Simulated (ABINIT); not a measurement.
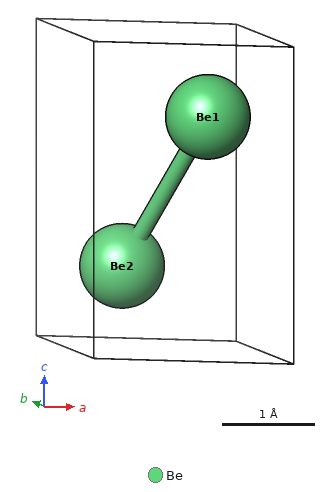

*The input geometry (ball-and-stick view of the cell of the calculation, seen slightly off an axis; atoms are numbered from 1 in the order of the input). An atom can appear more than once, as a periodic image.*

Be: phonon calculation (part 1 of 2)

Be (2 atoms in the cell), computed with Kohn-Sham DFT of a periodic cell, LDA, PseudoDojo NC SR LDA v0.4.1 standard, no spin polarisation (ABINIT 10.8.3).

The structure derives from an entry of the Crystallography Open Database.

Output
```
.Version 10.8.3 of ABINIT
 DATASET    1 : space group P6_3/m m c (#194); Bravais hP (primitive hexag.)
================================================================================
 Values of the parameters that define the memory need for DATASET  1.
     intxc =       0    ionmov =       0      iscf =       7    lmnmax =       4
     lnmax =       4     mgfft =      40  mpssoang =       2    mqgrid =    3001
     natom =       2  nloc_mem =       1    nspden =       1   nspinor =       1
    nsppol =       1      nsym =      24    n1xccc =       0    ntypat =       1
    occopt =       7   xclevel =       1
       mpw =        1446          nfft =       29160          nkpt =         180
================================================================================
================================================================================

 DATASET    2 : space group P6_3/m m c (#194); Bravais hP (primitive hexag.)
================================================================================
 Values of the parameters that define the memory need for DATASET  2 (RF).
     intxc =       0      iscf =       7    lmnmax =       4     lnmax =       4
     mgfft =      40  mpssoang =       2    mqgrid =    3001     natom =       2
  nloc_mem =       1    nspden =       1   nspinor =       1    nsppol =       1
      nsym =      24    n1xccc =       0    ntypat =       1    occopt =       7
   xclevel =       1
      nfft =       29160          nkpt =        1284
================================================================================
================================================================================

--------------------------------------------------------------------------------
------------- Echo of variables that govern the present computation ------------
--------------------------------------------------------------------------------
 -outvars: echo values of preprocessed input variables --------
            acell      4.2404008785E+00  4.2404008676E+00  6.5804249659E+00 Bohr
              amu      9.01218200E+00
          chkprim           0
      chksymtnons           0
             ecut      4.40000000E+01 Hartree
           ecutsm      5.00000000E-01 Hartree
           getwfk1          0
           getwfk2          1
                       outvar_i_n : Printing only first  50 k-points.
              ixc           7
           jdtset        1    2
                       outvar_i_n : Printing only first  50 k-points.
           kptopt1          1
           kptopt2          2
         kptrlatt       16    0    0      0   16    0      0    0   10
          kptrlen      6.58042497E+01
            natom           2
            nband1         12
            nband2         12
           nbdbuf1          4
           nbdbuf2          2
           ndtset           2
            ngfft          27      27      40
             nkpt1        180
             nkpt2       1284
            nline1          6
            nline2          4
             nqpt1          0
             nqpt2          1
            nstep          80
             nsym          24
           ntypat           1
                       prtocc : prtvol=0, do not print more k-points.
                       prtocc : prtvol=0, do not print more k-points.
           occopt           7
        optdriver1          0
        optdriver2          1
           prtden           0
        prtebands           0
           prteig           0
            prtwf1          1
            prtwf2          0
           rfphon1          0
           rfphon2          1
            rprim      1.0000000000E+00  0.0000000000E+00  0.0000000000E+00
                      -4.9999999910E-01  8.6602540430E-01  0.0000000000E+00
                       0.0000000000E+00  0.0000000000E+00  1.0000000000E+00
          spgroup         194
           tolsym      1.00000000E-06
           tolvrs1     1.00000000E-15
           tolvrs2     1.00000000E-10
           tolwfr1     1.00000000E-14
           tolwfr2     0.00000000E+00
           tsmear      4.99790782E-03 Hartree
            typat      1  1
                       outvars : Printing only first  50 k-points.
           xangst      1.1219617559E+00  6.4776491955E-01  2.6116581957E+00
                       3.2690313328E-09  1.2955298391E+00  8.7055273191E-01
            xcart      2.1202004423E+00  1.2240982919E+00  4.9353187244E+00
                       6.1775739161E-09  2.4481965838E+00  1.6451062415E+00
             xred      6.6666666667E-01  3.3333333333E-01  7.5000000000E-01
                       3.3333333333E-01  6.6666666667E-01  2.5000000000E-01
            znucl        4.00000

================================================================================

 chkinp: Checking input parameters for consistency, jdtset=   1.

 chkinp: Checking input parameters for consistency, jdtset=   2.

================================================================================
== DATASET  1 ==================================================================

--- !DatasetInfo
iteration_state: {dtset: 1, }
dimensions: {natom: 2, nkpt: 180, mband: 12, nsppol: 1, nspinor: 1, nspden: 1, mpw: 1446, }
cutoff_energies: {ecut:  44.0, pawecutdg:  -1.0, }
electrons: {nelect:   8.00000000E+00, charge:   0.00000000E+00, occopt:   7.00000000E+00, tsmear:   4.99790782E-03, }
meta: {optdriver: 0, ionmov: 0, optcell: 0, iscf: 7, paral_kgb: 0, }
...

 Exchange-correlation functional for the present dataset will be:
  LDA: Perdew-Wang 92 LSD fit to Ceperley-Alder data - ixc=7
  J.P.Perdew and Y.Wang, PRB 45, 13244 (1992)

 Real(R)+Recip(G) space primitive vectors, cartesian coordinates (Bohr,Bohr^-1):
 R(1)=  4.2404009  0.0000000  0.0000000  G(1)=  0.2358268  0.1361546  0.0000000
 R(2)= -2.1202004  3.6722949  0.0000000  G(2)=  0.0000000  0.2723093  0.0000000
 R(3)=  0.0000000  0.0000000  6.5804250  G(3)=  0.0000000  0.0000000  0.1519659
 Unit cell volume ucvol=  1.0247039E+02 bohr^3
 Angles (23,13,12)=  9.00000000E+01  9.00000000E+01  1.20000000E+02 degrees

 getcut: wavevector=  0.0000  0.0000  0.0000  ngfft=  27  27  40
         ecut(hartree)=     44.000   => boxcut(ratio)=   2.03570

--- Pseudopotential description ------------------------------------------------
- pspini: atom type   1  psp file is ./Be.upf
   4.00000   4.00000  180309                  znucl, zion, pspdat
12 -1012 1 -1 1358                            pspcod,pspxc,lmax,lloc,mmax
     nproj     2     2

   4.38704898E+01                                ecore*ucvol(ha*bohr**3)
--------------------------------------------------------------------------------

================================================================================

--- !BeginCycle
iteration_state: {dtset: 1, }
solver: {iscf: 7, nstep: 80, nline: 6, wfoptalg: 0, }
tolerances: {tolwfr: 1.00E-14, tolvrs: 1.00E-15, }
...

     iter   Etot(hartree)      deltaE(h)  residm     vres2
 ETOT  1  -27.636136856855    -2.764E+01 1.645E-01 4.361E-01
 ETOT  2  -27.660072624117    -2.394E-02 6.690E-06 7.418E-03
 ETOT  3  -27.660073729957    -1.106E-06 2.092E-07 1.317E-04
 ETOT  4  -27.660073744218    -1.426E-08 3.076E-09 1.637E-07
 ETOT  5  -27.660073744251    -3.343E-11 1.202E-11 1.109E-09
 ETOT  6  -27.660073744252    -4.050E-13 6.788E-14 1.401E-12
 ETOT  7  -27.660073744252     1.386E-13 4.366E-15 7.434E-15
 ETOT  8  -27.660073744251     1.243E-13 4.356E-15 2.348E-17

 At SCF step    8  max residual=  4.36E-15 < tolwfr=  1.00E-14 AND vres2   =  2.35E-17 < tolvrs=  1.00E-15 =>converged.

 Cartesian components of stress tensor (hartree/bohr^3)
  sigma(1 1)=  7.07358600E-05  sigma(3 2)=  0.00000000E+00
  sigma(2 2)=  7.07358768E-05  sigma(3 1)=  0.00000000E+00
  sigma(3 3)= -1.11884114E-04  sigma(2 1)= -1.07210794E-11

--- !ResultsGS
iteration_state: {dtset: 1, }
comment   : Summary of ground state results
lattice_vectors:
- [  4.2404009,   0.0000000,   0.0000000, ]
- [ -2.1202004,   3.6722949,   0.0000000, ]
- [  0.0000000,   0.0000000,   6.5804250, ]
lattice_lengths: [   4.24040,    4.24040,    6.58042, ]
lattice_angles: [ 90.000,  90.000, 120.000, ] # degrees, (23, 13, 12)
lattice_volume:   1.0247039E+02
convergence: {deltae:  1.243E-13, res2:  2.348E-17, residm:  4.356E-15, diffor: null, }
etotal    :  -2.76600737E+01
entropy   :   0.00000000E+00
fermie    :   2.73414526E-01
cartesian_stress_tensor: # hartree/bohr^3
- [  7.07358600E-05,  -1.07210794E-11,   0.00000000E+00, ]
- [ -1.07210794E-11,   7.07358768E-05,   0.00000000E+00, ]
- [  0.00000000E+00,   0.00000000E+00,  -1.11884114E-04, ]
pressure_GPa:  -2.9017E-01
xred      :
- [  6.6667E-01,   3.3333E-01,   7.5000E-01, Be]
- [  3.3333E-01,   6.6667E-01,   2.5000E-01, Be]
cartesian_forces: # hartree/bohr
- [  2.03199296E-27,  -5.86585842E-27,  -0.00000000E+00, ]
- [ -2.03199296E-27,   5.86585842E-27,  -0.00000000E+00, ]
force_length_stats: {min:   6.20784104E-27, max:   6.20784104E-27, mean:   6.20784104E-27, }
...

 Integrated electronic density in atomic spheres:
 ------------------------------------------------
 Atom  Sphere_radius  Integrated_density
    1        2.00000          3.31932433
    2        2.00000          3.31932433
================================================================================

 ----iterations are completed or convergence reached----

 Mean square residual over all n,k,spin=   76.335E-17; max=  43.557E-16
 reduced coordinates (array xred) for    2 atoms
       0.666666666667      0.333333333333      0.750000000000
       0.333333333333      0.666666666667      0.250000000000
 rms dE/dt=  1.6546E-26; max dE/dt=  3.4466E-26; dE/dt below (all hartree)
    1      -0.000000000000      0.000000000000      0.000000000000
    2       0.000000000000     -0.000000000000      0.000000000000

 cartesian coordinates (angstrom) at end:
    1      1.12196175587099     0.64776491954943     2.61165819573679
    2      0.00000000326903     1.29552983909887     0.87055273191226

 cartesian forces (hartree/bohr) at end:
    1      0.00000000000000    -0.00000000000000    -0.00000000000000
    2     -0.00000000000000     0.00000000000000    -0.00000000000000
 frms,max,avg= 3.5840987E-27 5.8658584E-27   0.000E+00  0.000E+00  0.000E+00 h/b
```
